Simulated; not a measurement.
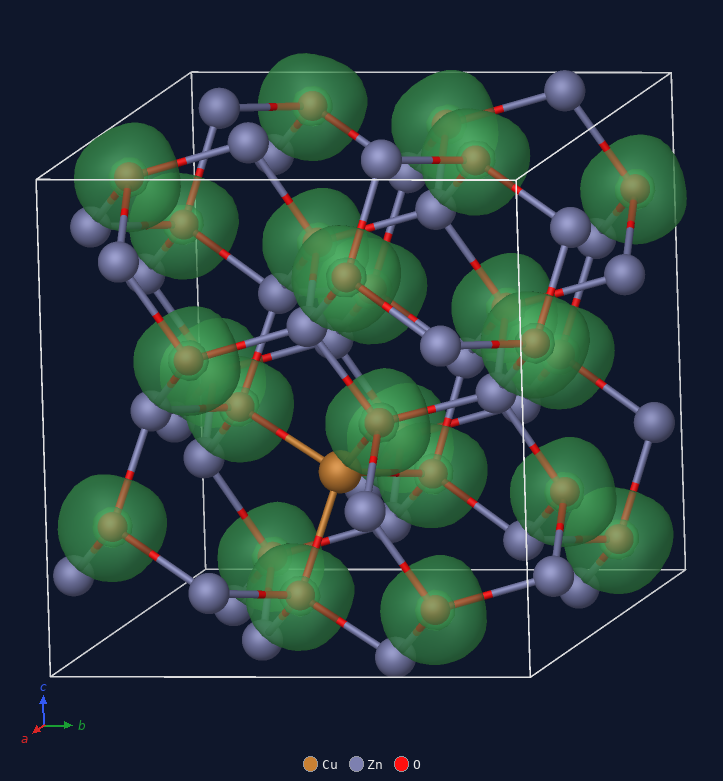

The picture shows: Zn$_{23}$CuO$_{24}$ (cell charge −1, with a compensating background) (cell with a defect). Isosurface of the ELF at 0.65 (green), seen slightly off an axis. Core shells and regions of very low density are left out. Sticks mark near contacts.

The program warned that a starting moment wasn't kept; spin-polarised, but the moments vanished.

These are results of DFT PBE, scalar-relativistic, plane waves, PAW, not measurements.

Q: What do the ELF domains correspond to?

A: At this value the surface marks out 24 regions wrapped around O (the valence shell of each), counted in one cell of 48 atoms. Any copies at cell faces, edges or corners count once. Profiles from the grid: Zn–O (1.96 Å): the ELF peaks at about 0.85 in the valence shell of O, 0.6 Å from its nucleus, and is about 0.25 at the midpoint: no localised pair shows between them. Cu–O (2.00 Å): the ELF peaks at about 0.85 in the valence shell of O, 0.6 Å from its nucleus, and is about 0.15 at the midpoint: no localised pair shows between them.

A run of the PBE relaxation behind this (48 atoms in its input) took 6.1 min of wall time on 4 threads of Arm Neoverse V2, with a peak memory of 3.2 GiB. Command: `dft run input.yaml --threads 4 --pin off --max-ram 6144MiB --backend cpu --events-out ev --progress --plain --runs-dir out`. The host was shared, so the time is rough. The program was a development build.
